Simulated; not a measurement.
## SnSe: a changed input and its effect

System: SnSe (Pnma, 8 atoms in the cell).
Method of the first run: Kohn-Sham DFT of a periodic cell, RPBE, built-in PAW, no spin polarisation.

The structure derives from an entry of the Crystallography Open Database. Text and figures count atoms from 1; the logs count them from 0 in places.

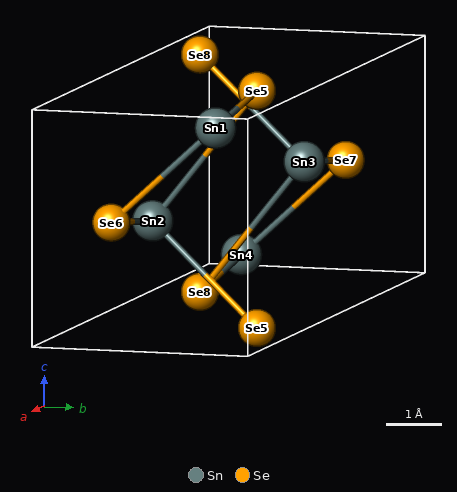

The structure as given in the input (ball-and-stick view of the cell of the calculation, seen slightly off an axis; atoms are numbered from 1 in the order of the input).

Input, the first run:
```yaml
crystal:
  lattice:
    - [11.2656567555, 0.0, 0.0]
    - [0.0, 4.1333714366, 0.0]
    - [0.0, 0.0, 4.3997223406]
  atoms:
    - { symbol: Sn, position: [0.877, 0.75, 0.909] }
    - { symbol: Sn, position: [0.623, 0.25, 0.409] }
    - { symbol: Sn, position: [0.377, 0.75, 0.591] }
    - { symbol: Sn, position: [0.123, 0.25, 0.091] }
    - { symbol: Se, position: [0.643, 0.75, 0.984] }
    - { symbol: Se, position: [0.857, 0.25, 0.484] }
    - { symbol: Se, position: [0.143, 0.75, 0.516] }
    - { symbol: Se, position: [0.357, 0.25, 0.016] }
hamiltonian:
  xc: rpbe
  pseudopotentials: { kind: paw }
kpoints:
  mp_grid: { grid: [3, 6, 6] }
scf:
  occupations: { method: fermi_dirac, width: 0.05 }
output:
  forces: true
  stress: true
  eigenvalues: true
  write_density: true
  write_potential: true
  elf: true
  volumetric_format: npy
```

Launched with:
```bash
dft run input.yaml --threads 2 --pin off --max-ram 5120MiB --backend cpu --events-out ev --progress --plain --runs-dir out
```

Hardware: 2 threads of Arm Neoverse V1, 24 GiB of memory available, shared host.

Output, shortened to warnings, some set-up lines, iterations and results (the first run):
```
Basis set: ecut = 420 eV, 3979 PW (Γ), exchange–correlation on 160×60×60 points (8 copies of the dense FFT grid, shifted against one another)
Symmetry: 8 space group operations
k-points: 32 of 108
Initial density: superposition of atomic densities (neutral atoms: chi_scale 0, normalization atom), corrected by the library's trained network
[...]
SCF iter   1: F=—  HF=-46034.508118 eV  |F-HF|=—  |Δ(HF+E_count)|=         —  Δρ=2.74e-3  dr2=9.84e-3  ethr=1.77e-3  ⟨swp⟩=6.7  Hψ=8761  notcnv=0  defer=15
SCF iter   2: F=—  HF=-46034.504516 eV  |F-HF|=—  |Δ(HF+E_count)|=   3.60e-3  Δρ=1.23e-3  dr2=2.51e-3  ethr=8.20e-6  ⟨swp⟩=2.0  Hψ=4607  notcnv=0  defer=77
SCF iter   3: F=—  HF=-46034.505018 eV  |F-HF|=—  |Δ(HF+E_count)|=   5.02e-4  Δρ=5.27e-4  dr2=5.27e-4  ethr=2.10e-6  ⟨swp⟩=2.1  Hψ=2607  notcnv=0  defer=77
SCF iter   4: F=—  HF=-46034.505163 eV  |F-HF|=—  |Δ(HF+E_count)|=   1.46e-4  Δρ=6.99e-5  dr2=9.75e-6  ethr=4.39e-7  ⟨swp⟩=2.0  Hψ=2802  notcnv=0  defer=77
SCF iter   5: F=—  HF=-46034.505273 eV  |F-HF|=—  |Δ(HF+E_count)|=   1.10e-4  Δρ=3.15e-5  dr2=2.06e-6  ethr=8.13e-9  ⟨swp⟩=2.0  Hψ=4084  notcnv=0  defer=77
SCF iter   6: F=—  HF=-46034.505274 eV  |F-HF|=—  |Δ(HF+E_count)|=   1.34e-6  Δρ=8.61e-6  dr2=1.58e-7  ethr=1.72e-9  ⟨swp⟩=2.0  Hψ=4082  notcnv=0  defer=77
SCF iter   7: F=-46034.505275 eV  HF=-46034.505275 eV  |F-HF|=2.67e-9  |Δ(HF+E_count)|=   2.42e-7  Δρ=1.97e-6  dr2=9.18e-9  ethr=8.33e-11  ⟨swp⟩=13.9  Hψ=16812  notcnv=0
SCF 1 converged in 7 iterations: F = -46034.505275 eV  dr2 = 9.18e-9
SCF converged after 7 iterations
Free energy (F): -46034.505275 eV
Harris-Foulkes:  -46034.505275 eV  (|F-HF|=2.67e-9)
Internal energy: -46034.505184 eV  (E = F + TS)
E sigma→0 (E₀):  -46034.505229 eV
Entropy (-TS):   -0.000091 eV (-0.011 meV/atom)
Fermi energy:    10.116773 eV
--- Per-component energies (eV) ---
  E_band       = -1801.907959
  E_kinetic    = 1220.335570
  E_local      = -12999.775838  (includes V_loc(G=0)·N_el)
  E_nonlocal   = -2523.313925
  E_hartree    = 6900.264511
  E_xc         = -1955.338711
  E_vxc        = -779.399301  (∫ρ·V_xc dr)
  E_paw        = -24234.373941  (= ΣΔE_a)
  E_vpaw       = -520.275926  (= ΣTr[D̂ρ^β])
  E_aug_tail   = -0.002370  (compensation charges beyond the density's cutoff)
  E_ewald      = -12441.307193
  E_core_change = -0.993287  (= ΣΔE_core)
  E_smearing   = -0.000091  (= −TS)
  E_closure    = -0.000000  (closes the sum)
  Σ components = -46034.505275   (vs F -46034.505275, Δ=0.00e0)
--- Forces (eV/Å), atoms counted from 1 ---
  atom   1  Sn     0.60183016     0.00000000     0.12742695
  atom   2  Sn    -0.60183016     0.00000000     0.12742695
  atom   3  Sn     0.60183016     0.00000000    -0.12742695
  atom   4  Sn    -0.60183016     0.00000000    -0.12742695
  atom   5  Se    -0.46370030     0.00000000    -0.09148131
  atom   6  Se     0.46370030     0.00000000    -0.09148131
  atom   7  Se    -0.46370030     0.00000000     0.09148131
  atom   8  Se     0.46370030     0.00000000     0.09148131
  max |Σ_I F_I| component: 5.55e-17 eV/Å
--- Stress (GPa, compression-positive) ---
        8.907791       0.000000       0.000000
        0.000000       5.747924       0.000000
        0.000000       0.000000       5.518082
  P = ⅓ Tr σ = 6.7246 GPa (67.246 kbar)
```

The input of the second run differs as follows (lines with − go, lines with + come):
```diff
-    - [11.2656567555, 0.0, 0.0]
-    - [0.0, 4.1333714366, 0.0]
-    - [0.0, 0.0, 4.3997223406]
+    - [11.1868733615, 0.0, 0.0]
+    - [0.0, 4.1044657955, 0.0]
+    - [0.0, 0.0, 4.3689540449]
```

How does the second run compare with the first run?

With the same functional and potentials, the second run lies 24.9 meV per atom higher. The pressure goes from 6.72 to 8.26 GPa. The largest force goes from 0.615 to 0.766 eV/Å. The volume per atom goes from 25.61 to 25.08 Å³. The cell is scaled evenly with the atoms at fixed fractional positions, so −ΔP/Δ ln V estimates the bulk modulus midway between the two volumes: about 73 GPa. The number of SCF iterations is the same. The plane waves at Γ go from 3979 to 3891.

Output, shortened to warnings, some set-up lines, iterations and results (the second run):
```
Basis set: ecut = 420 eV, 3891 PW (Γ), exchange–correlation on 150×60×60 points (8 copies of the dense FFT grid, shifted against one another)
Symmetry: 8 space group operations
k-points: 32 of 108
Initial density: superposition of atomic densities (neutral atoms: chi_scale 0, normalization atom), corrected by the library's trained network
[...]
SCF iter   1: F=—  HF=-46034.309123 eV  |F-HF|=—  |Δ(HF+E_count)|=         —  Δρ=2.78e-3  dr2=9.73e-3  ethr=1.77e-3  ⟨swp⟩=6.7  Hψ=8758  notcnv=0  defer=21
SCF iter   2: F=—  HF=-46034.305334 eV  |F-HF|=—  |Δ(HF+E_count)|=   3.79e-3  Δρ=1.26e-3  dr2=2.57e-3  ethr=8.11e-6  ⟨swp⟩=2.0  Hψ=4572  notcnv=0  defer=81
SCF iter   3: F=—  HF=-46034.305805 eV  |F-HF|=—  |Δ(HF+E_count)|=   4.70e-4  Δρ=5.29e-4  dr2=5.11e-4  ethr=2.14e-6  ⟨swp⟩=2.1  Hψ=2661  notcnv=0  defer=81
SCF iter   4: F=—  HF=-46034.305933 eV  |F-HF|=—  |Δ(HF+E_count)|=   1.28e-4  Δρ=7.10e-5  dr2=9.59e-6  ethr=4.26e-7  ⟨swp⟩=2.0  Hψ=2798  notcnv=0  defer=81
SCF iter   5: F=—  HF=-46034.306001 eV  |F-HF|=—  |Δ(HF+E_count)|=   6.85e-5  Δρ=3.10e-5  dr2=1.90e-6  ethr=7.99e-9  ⟨swp⟩=2.0  Hψ=4083  notcnv=0  defer=81
SCF iter   6: F=—  HF=-46034.306002 eV  |F-HF|=—  |Δ(HF+E_count)|=   1.13e-6  Δρ=8.32e-6  dr2=1.36e-7  ethr=1.58e-9  ⟨swp⟩=2.0  Hψ=4080  notcnv=0  defer=81
SCF iter   7: F=-46034.306002 eV  HF=-46034.306002 eV  |F-HF|=1.86e-9  |Δ(HF+E_count)|=   1.91e-7  Δρ=1.82e-6  dr2=7.63e-9  ethr=8.33e-11  ⟨swp⟩=13.9  Hψ=16293  notcnv=0
SCF 1 converged in 7 iterations: F = -46034.306002 eV  dr2 = 7.63e-9
SCF converged after 7 iterations
Free energy (F): -46034.306002 eV
Harris-Foulkes:  -46034.306002 eV  (|F-HF|=1.86e-9)
Internal energy: -46034.305909 eV  (E = F + TS)
E sigma→0 (E₀):  -46034.305956 eV
Entropy (-TS):   -0.000093 eV (-0.012 meV/atom)
Fermi energy:    10.469725 eV
--- Per-component energies (eV) ---
  E_band       = -1768.331034
  E_kinetic    = 1222.838178
  E_local      = -12859.520592  (includes V_loc(G=0)·N_el)
  E_nonlocal   = -2523.254953
  E_hartree    = 6846.510607
  E_xc         = -1956.371428
  E_vxc        = -780.892406  (∫ρ·V_xc dr)
  E_paw        = -24234.587145  (= ΣΔE_a)
  E_vpaw       = -520.515050  (= ΣTr[D̂ρ^β])
  E_aug_tail   = -0.002371  (compensation charges beyond the density's cutoff)
  E_ewald      = -12528.924919
  E_core_change = -0.993287  (= ΣΔE_core)
  E_smearing   = -0.000093  (= −TS)
  E_closure    = 0.000000  (closes the sum)
  Σ components = -46034.306002   (vs F -46034.306002, Δ=0.00e0)
--- Forces (eV/Å), atoms counted from 1 ---
  atom   1  Sn     0.74091928     0.00000000     0.19373779
  atom   2  Sn    -0.74091928     0.00000000     0.19373779
  atom   3  Sn     0.74091928     0.00000000    -0.19373779
  atom   4  Sn    -0.74091928     0.00000000    -0.19373779
  atom   5  Se    -0.56795389     0.00000000    -0.14747638
  atom   6  Se     0.56795389     0.00000000    -0.14747638
  atom   7  Se    -0.56795389     0.00000000     0.14747638
  atom   8  Se     0.56795389     0.00000000     0.14747638
  max |Σ_I F_I| component: 0.00e0 eV/Å
--- Stress (GPa, compression-positive) ---
       10.640764       0.000000       0.000000
        0.000000       7.207359       0.000000
        0.000000       0.000000       6.936252
  P = ⅓ Tr σ = 8.2615 GPa (82.615 kbar)
```

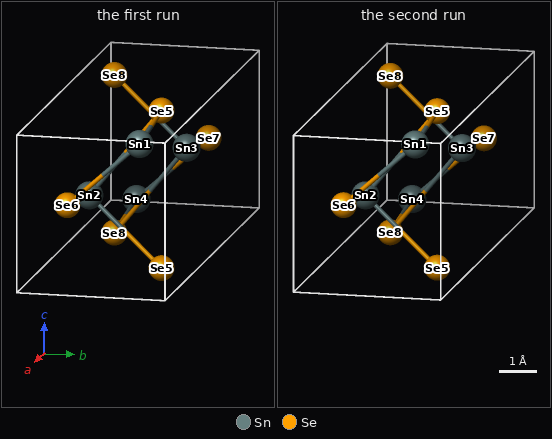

The two input geometries at one scale (ball-and-stick view of the cell of the calculation, seen slightly off an axis). The atoms keep their places relative to the cell (all moves are under 0.005 Å). Cell: a 11.266 → 11.187 Å (−0.7 %), b 4.133 → 4.104 Å (−0.7 %), c 4.400 → 4.369 Å (−0.7 %). Volume −2.1 %. Among the contacts that change: Sn1–Se6 3.274 → 3.252 Å, Sn1–Se5 2.657 → 2.638 Å.

The two runs side by side:

```csv
quantity,the first run,the second run
outcome,converged,converged
free energy per atom (eV),−5754.3132,−5754.2883
gap on the mesh (eV),0.57,0.57
pressure (GPa),6.72,8.26
volume per atom (Å³),25.61,25.08
largest force (eV/Å),0.615,0.766
SCF iterations,7,7
irreducible k-points,32,32
plane waves at Γ,3979,3891
wall time (shared host),23 s,23 s
```

For both runs: Points of doubt noted for this run: forces on files of another functional. For the first run: The cell is under a pressure of 6.7 GPa at this level, so it is not at its volume of zero pressure. For the second run: The cell is under a pressure of 8.3 GPa at this level, so it is not at its volume of zero pressure.
